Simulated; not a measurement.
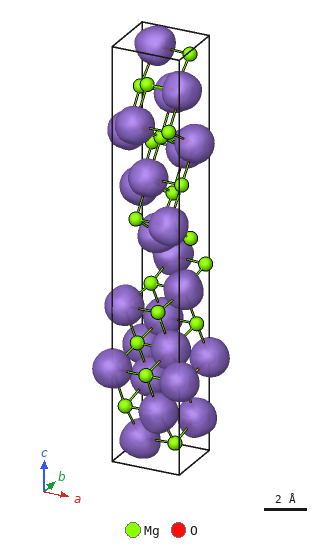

The picture shows: MgO (interface cell). Isosurface of the electron localisation function at 0.65 (purple), seen slightly off an axis. Core shells and regions of very low density are left out. Sticks mark near contacts.

All numbers below come from DFT PBE, scalar-relativistic, plane waves, PAW.

In a PAW calculation such maps are meaningful between the atoms, not at the nuclei.

```yaml
crystal:
  lattice:
    - [4.25370, 0.00000, 0.00000]
    - [-2.12685, 4.75579, 0.00000]
    - [0.00000, 0.00000, 20.62347]
  atoms:
    - { symbol: Mg, position: [0.39019, 0.79625, 0.08847] }
    - { symbol: Mg, position: [0.19689, 0.39775, 0.26861] }
    - { symbol: O, position: [0.29668, 0.59947, 0.17817] }
    - { symbol: O, position: [0.09471, 0.20051, 0.36592] }
    - { symbol: Mg, position: [0.73801, 0.44045, 0.04209] }
    - { symbol: Mg, position: [0.50311, 0.00225, 0.22363] }
    - { symbol: Mg, position: [0.90196, 0.79758, 0.31394] }
    - { symbol: O, position: [0.60529, 0.19949, 0.12632] }
    - { symbol: O, position: [0.80581, 0.59671, 0.40387] }
    - { symbol: Mg, position: [0.79804, 0.60242, 0.17830] }
    - { symbol: Mg, position: [0.59382, 0.19952, 0.36709] }
    - { symbol: O, position: [0.89419, 0.80329, 0.08837] }
    - { symbol: O, position: [0.69655, 0.39694, 0.26876] }
    - { symbol: Mg, position: [0.10618, 0.20048, 0.12515] }
    - { symbol: Mg, position: [0.30981, 0.60375, 0.40376] }
    - { symbol: O, position: [0.23606, 0.43414, 0.03844] }
    - { symbol: O, position: [0.00345, 0.00306, 0.22348] }
    - { symbol: O, position: [0.40332, 0.80053, 0.31407] }
    - { symbol: Mg, position: [0.96199, 0.95955, 0.45015] }
    - { symbol: O, position: [0.46394, 0.96586, 0.45380] }
    - { symbol: Mg, position: [0.39019, 0.29625, 0.90376] }
    - { symbol: Mg, position: [0.19689, 0.89775, 0.72363] }
    - { symbol: O, position: [0.29668, 0.09947, 0.81407] }
    - { symbol: O, position: [0.09471, 0.70051, 0.62632] }
    - { symbol: Mg, position: [0.73801, 0.94045, 0.95015] }
    - { symbol: Mg, position: [0.50311, 0.50225, 0.76861] }
    - { symbol: Mg, position: [0.90196, 0.29758, 0.67830] }
    - { symbol: O, position: [0.60529, 0.69949, 0.86592] }
    - { symbol: O, position: [0.80581, 0.09671, 0.58837] }
    - { symbol: Mg, position: [0.79804, 0.10242, 0.81394] }
    - { symbol: Mg, position: [0.59382, 0.69952, 0.62515] }
    - { symbol: O, position: [0.89419, 0.30329, 0.90387] }
    - { symbol: O, position: [0.69655, 0.89694, 0.72348] }
    - { symbol: Mg, position: [0.10618, 0.70048, 0.86709] }
    - { symbol: Mg, position: [0.30981, 0.10375, 0.58847] }
    - { symbol: O, position: [0.23606, 0.93414, 0.95380] }
    - { symbol: O, position: [0.00345, 0.50306, 0.76876] }
    - { symbol: O, position: [0.40332, 0.30053, 0.67817] }
    - { symbol: Mg, position: [0.96199, 0.45955, 0.54209] }
    - { symbol: O, position: [0.46394, 0.46586, 0.53844] }
```

### What do the ELF domains correspond to?

The surface consists of 20 regions wrapped around O (the valence shell of each), counted in one cell of 40 atoms. Regions shared between cells count once. Along the contacts the grid gives the following. Mg–O (1.97 Å): the ELF peaks at about 0.85 in the valence shell of O, 0.6 Å from its nucleus, and is about 0.35 at the midpoint: an ionic contact with no shared pair. Mg–O (2.04 Å): the ELF peaks at about 0.85 in the valence shell of O, 0.6 Å from its nucleus, and is about 0.35 at the midpoint (a closed-shell, largely ionic contact).

### Metal or insulator at this level of theory?

It is gapped, with a Kohn–Sham gap of 2.6 eV at the computed k-points (the band edges may lie off the mesh, which would make the gap smaller).

Timing: the PBE cell relaxation behind this (40 atoms in its input) took 17 min (wall time) on 4 threads of AMD EPYC 7R43 (Zen 3), with a peak memory of 3.3 GiB. Launch command: `dft run input.yaml --threads 4 --pin off --max-ram 12288MiB --backend cpu --events-out ev --progress --plain --runs-dir out`. The host was shared, so the time is rough. The program was a development build.
